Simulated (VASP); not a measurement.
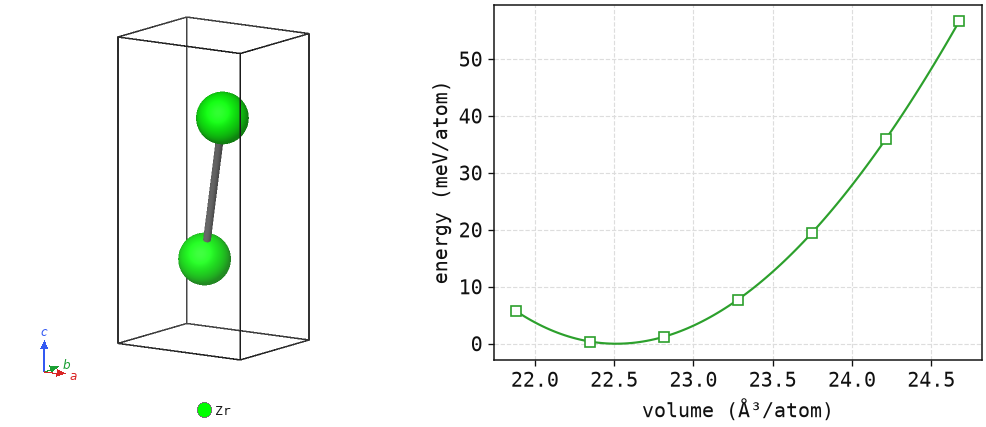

The figure shows the energy against volume for Zr, space group P6_3/mmc (No. 194). The conventional cell is drawn beside the plot.

Starting cell:
```yaml
crystal:
  lattice:
    - [3.23200, 0.00000, 0.00000]
    - [-1.61600, 2.79899, 0.00000]
    - [0.00000, 0.00000, 5.14700]
  atoms:
    - { symbol: Zr, position: [0.66667, 0.33333, 0.75000] }
    - { symbol: Zr, position: [0.33333, 0.66667, 0.25000] }
```

Computed with VASP 6.6.1: plane-wave DFT, no spin polarisation; energies at scaled volumes of the given cell, shape and fractions fixed, counted from the fit's minimum, third-order Birch-Murnaghan fit. Level: PBEsol.

- k mesh: 9×9×5
- occupations: Fermi–Dirac
- smearing width: 0.05 eV
- potentials: VASP PAW PBE potentials, recommended
- wave cutoff: 520 eV

From this curve and the settings, what does the calculation give for the pressure at the same points?

The pressure falls from 2.88 GPa at volume 21.88 Å³/atom to −7.93 GPa at 24.68 Å³/atom, and changes sign near 22.50 Å³/atom.

```tsv
volume (Å³/atom)	pressure (GPa)
21.88	2.88
22.35	0.66
22.82	-1.37
23.28	-3.23
23.75	-4.94
24.21	-6.50
24.68	-7.93
```

Caveats: the atomic fractions, and in a volume scan the shape, are frozen while scaling, which makes layered, chain and framework solids too stiff.

Wall time of the runs with 2 atoms in the input: PBEsol single point, 34 s; PBEsol equation of state (7 runs), 28 s to 4 min each. They ran on one MPI rank of Intel Xeon Platinum 8375C (Ice Lake). Launch command: `mpirun -np 1 vasp_std > vasp.out`. The times give a sense of scale, and aren't a controlled comparison. The hosts were shared with other jobs.
